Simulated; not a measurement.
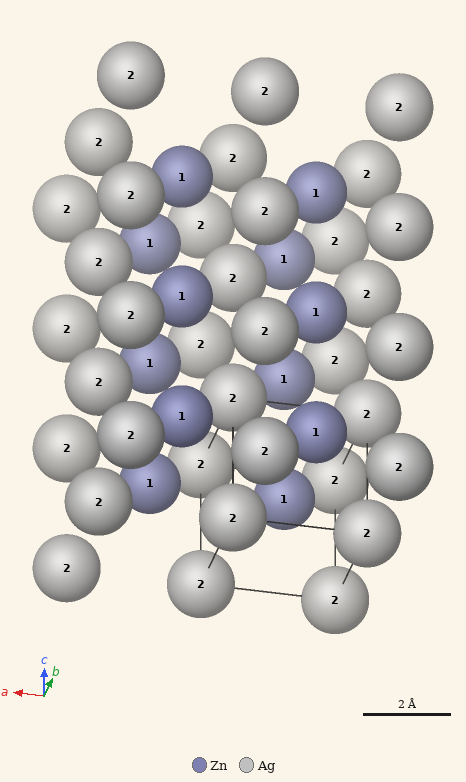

*The input geometry (spheres-only view of the cell of the calculation, repeated 2 × 2 × 3, seen at an oblique angle; atoms are numbered from 1 in the order of the input). An atom can appear more than once, as a periodic image.*

Band-structure calculation, with input and output: ZnAg

ZnAg (Pm-3m, 2 atoms in the cell), computed with DFT PBE, scalar-relativistic, plane waves, PAW, no spin polarisation.

The structure derives from an entry of the Crystallography Open Database. Figures and captions count atoms from 1; the log counts them from 0 in places.

**Log**
```
scf.n_extra_bands = 13 over 16 filled bands (N_el = 31.0): the run solves 29 bands
Engine: dft, aarch64-unknown-linux-gnu
Pseudopotentials: kind: paw
Pseudopotential: Zn, paw, valence charge 12, recommended cutoff 420 eV (normal), Zn.paw
Pseudopotential: Ag, paw, valence charge 19, recommended cutoff 420 eV (normal), Ag.paw
Functional definition: PBE
  parameter kappa = 0.804
  parameter beta = 0.06672455060314922
  exchange = pbe_x(kappa = kappa, mu = beta*pi^2/3)
  correlation = pbe_c(beta = beta)
Crystal: 2 atoms, lattice volume = 32.243 Å³
Basis set: ecut = 420 eV, 619 PW (Γ), exchange–correlation on 48×48×48 points (8 copies of the dense FFT grid, shifted against one another)
Bands: 29, of which v1, the nominal top of the filled ones, is band 16 counted from 1 (15 counted from 0)
Symmetry: 48 space group operations
Space group: Pm-3m (ITA 221), of the structure as read, at distance tolerance 3.2e-5 Å
k-points: 56 of 1000
Non-local potential: Zn, projectors of the file, l = 0: 2, l = 1: 2, l = 2: 3, l = 3: 1
Non-local potential: Ag, projectors of the file, l = 0: 3, l = 1: 2, l = 2: 2, l = 3: 1
PAW form: soft (Blöchl's): semilocal exchange-correlation on the pseudo side does not see the compensation charge
PAW one-centre angular grid: Zn, 590 points (default); XC on 64 Gauss nodes
PAW one-centre angular grid: Ag, 590 points (default); XC on 64 Gauss nodes
Initial density: superposition of atomic densities (neutral atoms: chi_scale 0, normalization atom), corrected by the library's trained network
Initial wavefunctions: pseudopotential atomic-orbital guess
Functional: x = pbe(κ = 0.804, μ = 0.2195149727645171), c = pbe(β = 0.06672455060314922)
SCF iter   1: F=—  HF=-10909.673662 eV  |F-HF|=—  |Δ(HF+E_count)|=         —  Δρ=1.08e-3  dr2=1.19e-4  ethr=1.77e-3  ⟨swp⟩=5.5  Hψ=6517  notcnv=0  defer=161
preconditioner: auto → none  [insulator: Δε(μ)=0.092 eV  Ē_g=21.441 eV  σ=0.050 eV  W_gap=0.77  n_scr=6 (ndim 8)  ℏωp=31.4 eV  f_vac=0.000  D(μ)=0.98/eV (n_scr^D=6)  ε∞_Penn≈3.1]
SCF iter   2: F=—  HF=-10909.674334 eV  |F-HF|=—  |Δ(HF+E_count)|=   6.73e-4  Δρ=6.34e-4  dr2=3.38e-5  ethr=3.83e-7  ⟨swp⟩=2.3  Hψ=2934  notcnv=0  defer=261
SCF iter   3: F=—  HF=-10909.674360 eV  |F-HF|=—  |Δ(HF+E_count)|=   2.51e-5  Δρ=2.66e-4  dr2=1.60e-5  ethr=1.09e-7  ⟨swp⟩=2.0  Hψ=1862  notcnv=0  defer=261
SCF iter   4: F=—  HF=-10909.674355 eV  |F-HF|=—  |Δ(HF+E_count)|=   4.70e-6  Δρ=3.01e-5  dr2=3.32e-7  ethr=5.17e-8  ⟨swp⟩=2.0  Hψ=1827  notcnv=0  defer=261
iter 5 did not close the SCF: its close was put off for the readings that it lacked (scf_convergence_deferred on its scf_iter line)
SCF iter   5: F=-10909.674355 eV  HF=-10909.674355 eV  |F-HF|=1.10e-7  |Δ(HF+E_count)|=   7.76e-8  Δρ=1.87e-5  dr2=9.18e-8  ethr=1.07e-9  ⟨swp⟩=2.1  Hψ=1777  notcnv=0  defer=261
SCF iter   6: F=-10909.674355 eV  HF=-10909.674355 eV  |F-HF|=2.42e-8  |Δ(HF+E_count)|=   2.60e-8  Δρ=9.73e-6  dr2=2.74e-8  ethr=2.96e-10  ⟨swp⟩=9.7  Hψ=9569  notcnv=0
SCF 1 converged in 6 iterations: F = -10909.674355 eV  dr2 = 2.74e-8
  greatest PAW one-centre occupation: 1.000 electrons in one spin orbital (limit 2), on the Ag atom at site 1 (counted from 0), in its partial waves of l = 0
NSCF: frozen V_eff on 86 k-points
NSCF: frozen V_eff on 120 k-points
SCF converged after 6 iterations
Free energy (F): -10909.674355 eV
Harris-Foulkes:  -10909.674355 eV  (|F-HF|=2.42e-8)
Internal energy: -10909.673128 eV  (E = F + TS)
E sigma→0 (E₀):  -10909.673741 eV
Entropy (-TS):   -0.001227 eV (-0.613 meV/atom)
Fermi energy:    14.593215 eV
--- Per-component energies (eV) ---
  E_band       = -205.193061
  E_kinetic    = 657.515822
  E_local      = -3818.158293  (includes V_loc(G=0)·N_el)
  E_nonlocal   = 691.347454
  E_hartree    = 1678.156353
  E_xc         = -322.418590
  E_vxc        = -287.366868  (∫ρ·V_xc dr)
  E_paw        = -5727.695203  (= ΣΔE_a)
  E_vpaw       = -804.840849  (= ΣTr[D̂ρ^β])
  E_aug_tail   = -0.000086  (compensation charges beyond the density's cutoff)
  E_ewald      = -4068.420586
  E_smearing   = -0.001227  (= −TS)
  E_closure    = -0.000000  (closes the sum)
  Σ components = -10909.674355   (vs F -10909.674355, Δ=0.00e0)
--- Forces (eV/Å), atoms counted from 1 ---
  atom   1  Zn     0.00000000    -0.00000000    -0.00000000
  atom   2  Ag    -0.00000000     0.00000000    -0.00000000
  max |Σ_I F_I| component: 8.02e-30 eV/Å
--- Stress (GPa, compression-positive) ---
        0.004124      -0.000000       0.000000
        0.000000       0.004124       0.000000
       -0.000000       0.000000       0.004124
  P = ⅓ Tr σ = 0.0041 GPa (0.041 kbar)
--- Band table (eV; the first three rows and the last of 56) ---
  k-point 0: bands = ["-78.0279", "-41.4825", "-41.4825", "-41.4825", "5.2911", "6.7427", "6.7427", "7.2888", "7.2888", "7.2888", "9.1719", "9.1719", "10.2746", "10.2746", "10.2746", "19.8290", "19.8290", "19.8290", "24.5119", "25.4209", "25.4209", "33.3917", "33.3917", "33.3917", "36.3795", "36.3795", "36.3795", "38.2891", "38.2891"]
  k-point 1: bands = ["-78.0277", "-41.4850", "-41.4823", "-41.4823", "5.4528", "6.7706", "6.7837", "7.2857", "7.2857", "7.3003", "9.1524", "9.2097", "10.1940", "10.1940", "10.2634", "18.5827", "20.0974", "20.0974", "24.8412", "25.4149", "26.6301", "32.6930", "33.0948", "33.0948", "34.7287", "35.3480", "35.3480", "38.5929", "39.3835"]
  k-point 2: bands = ["-78.0274", "-41.4917", "-41.4818", "-41.4818", "5.9213", "6.8464", "6.8964", "7.2785", "7.2785", "7.3308", "9.0983", "9.3115", "9.9922", "9.9922", "10.2336", "16.4227", "20.8619", "20.8619", "25.0401", "25.3967", "29.4654", "31.4843", "31.5066", "31.5066", "32.4275", "35.3311", "35.3311", "38.2031", "40.6249"]
  k-point 55: bands = ["-78.0240", "-41.5045", "-41.5045", "-41.5045", "7.0314", "7.0314", "7.0314", "7.5705", "7.5705", "8.4837", "8.4837", "8.4837", "10.6531", "10.6531", "16.1255", "18.6185", "18.6185", "18.6185", "19.1703", "19.1703", "19.1703", "20.6712", "42.3552", "42.3552", "42.3552", "43.3095", "43.3095", "43.3095", "44.7687"]
--- Löwdin populations: 2 sites ---
  site symbol       q [e]
     0     Zn     11.2392
     1     Ag     19.1021
  spilling = 0.021250 (of n_electrons = 31.000000)
--- Bader charges: 2 sites ---
  site symbol  charge [e]  shift [e]
     0     Zn      0.2955     0.0017
     1     Ag     -0.2955     0.0017
  estimated error of the sums over rays = 2.6e-4 e
```

**File bader_charges.tsv**
```
# site	symbol	x_ang	y_ang	z_ang	partial_charge_e	electrons	volume_ang3	relative_density_drop	shared_charge_e	partial_wave_shift_e
# quadrature_error_electrons = 2.6e-4
0	Zn	1.5914	1.5914	1.5914	0.29552	29.70448	13.73	-	0.29552	0.00170
1	Ag	0.0000	0.0000	0.0000	-0.29552	47.29552	18.52	-	-0.29552	0.00170
```

**File populations.tsv**
```
# site	symbol	l	j	q
# orbitals = lowdin
# n_electrons = 31.000000
# spilling = 0.021250
0	Zn	0_4S	-	1.260000
0	Zn	2_3D	-	9.979173
1	Ag	0_4S	-	1.996306
1	Ag	0_5S	-	1.248603
1	Ag	1_4P	-	5.998911
1	Ag	2_4D	-	9.858260
```

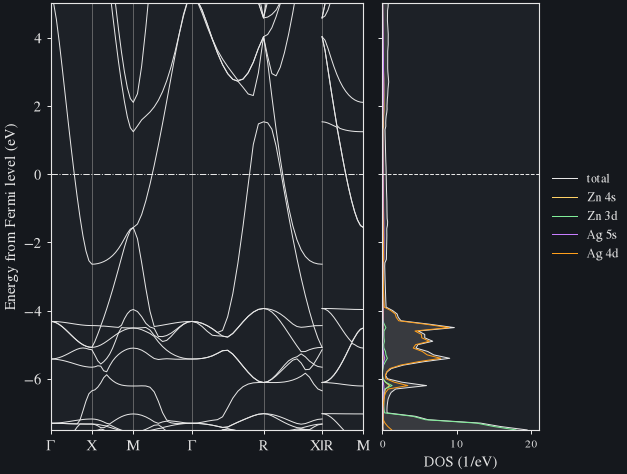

*Band structure along Γ–X–M–Γ–R–X|R–M and density of states (projected on Löwdin-orthogonalised atomic shells), with energies from the Fermi level.*

Bands cross the Fermi level: a metal at this level of theory.

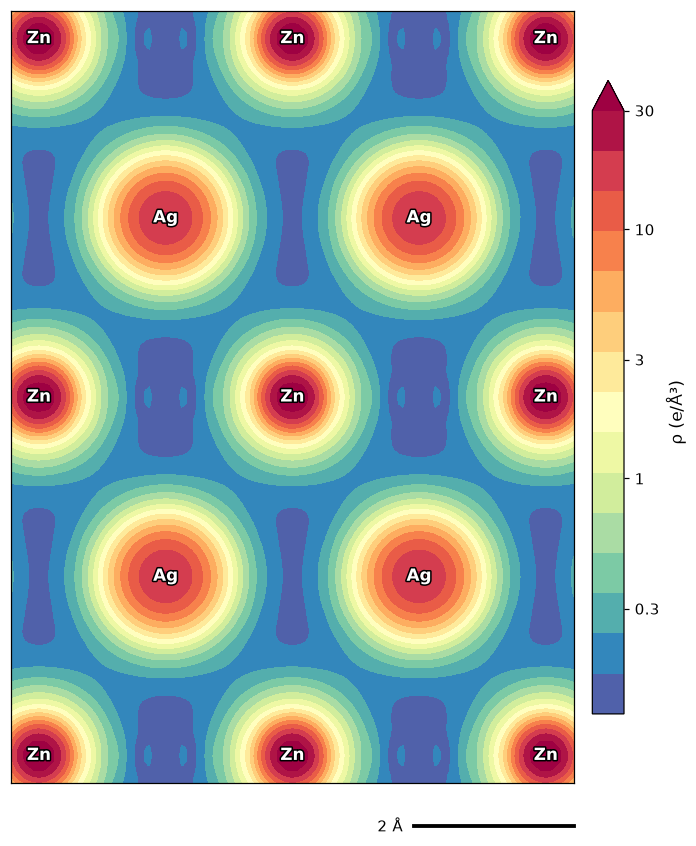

*Valence charge density (pseudo) on the (101) plane of the conventional cell.*

Atoms in the plane: Zn and Ag. Zn–Ag (2.76 Å): ρ at the midpoint is about 0.23 e/Å³. Away from the nuclei the density in this plane falls to 0.11 e/Å³ at its lowest. Core electrons are frozen (PAW), so the fields are smoothed inside the atomic spheres.

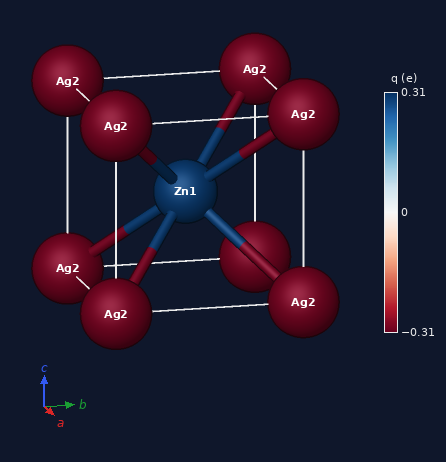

*Bader charges, as the colour of each atom (ball-and-stick view of the cell of the calculation, seen slightly off an axis; atoms are numbered from 1 in the order of the input).*

By element: Zn +0.30 and Ag −0.30 e.

The run was set up as follows.

**Input**
```yaml
crystal:
  lattice:
    - [3.182810315, 0.0, 0.0]
    - [0.0, 3.182810315, 0.0]
    - [0.0, 0.0, 3.182810315]
  atoms:
    - { symbol: Zn, position: [0.5, 0.5, 0.5] }
    - { symbol: Ag, position: [0.0, 0.0, 0.0] }
basis:
  ecutwfc: 420
  ecutrho_ratio: 4
kpoints:
  mp_grid: { grid: [10, 10, 10] }
  band_path:
    path:
      - [[0.0, 0.0, 0.0], [0.0, 0.5, 0.0], [0.5, 0.5, 0.0], [0.0, 0.0, 0.0], [0.5, 0.5, 0.5], [0.0, 0.5, 0.0]]
      - [[0.5, 0.5, 0.5], [0.5, 0.5, 0.0]]
    npoints: 14
hamiltonian:
  xc: pbe
scf:
  occupations: { method: gaussian, width: 0.05 }
  n_extra_bands: 13
output:
  forces: true
  stress: true
  eigenvalues: true
  populations: true
  dos: { projected: true, de: 0.02, nscf_kmesh: { grid: [15, 15, 15] } }
  bader: true
  write_density: true
  write_potential: true
  elf: true
  volumetric_format: npy
```

Launch command:
```bash
dft run input.yaml --threads 2 --pin off --max-ram 2662MiB --backend cpu --events-out ev --progress --plain --runs-dir out
```

**Summary**

| quantity | value |
| --- | --- |
| outcome | converged |
| space group (tolerance 0.01 Å) | Pm-3m (221) |
| electrons treated | 31 |
| free energy | −10909.6744 eV |
| Fermi energy | 14.593 eV |
| gap on the k-point mesh | none (metallic) |
| pressure | 0.00 GPa |
| largest force (length of the vector) | under 0.001 eV/Å |
| hardware | 2 threads of Arm Neoverse V1, 24 GiB of memory available, shared host |
| wall time | 10 s (CPU time 20 s) |
| peak memory | 0.33 GiB |
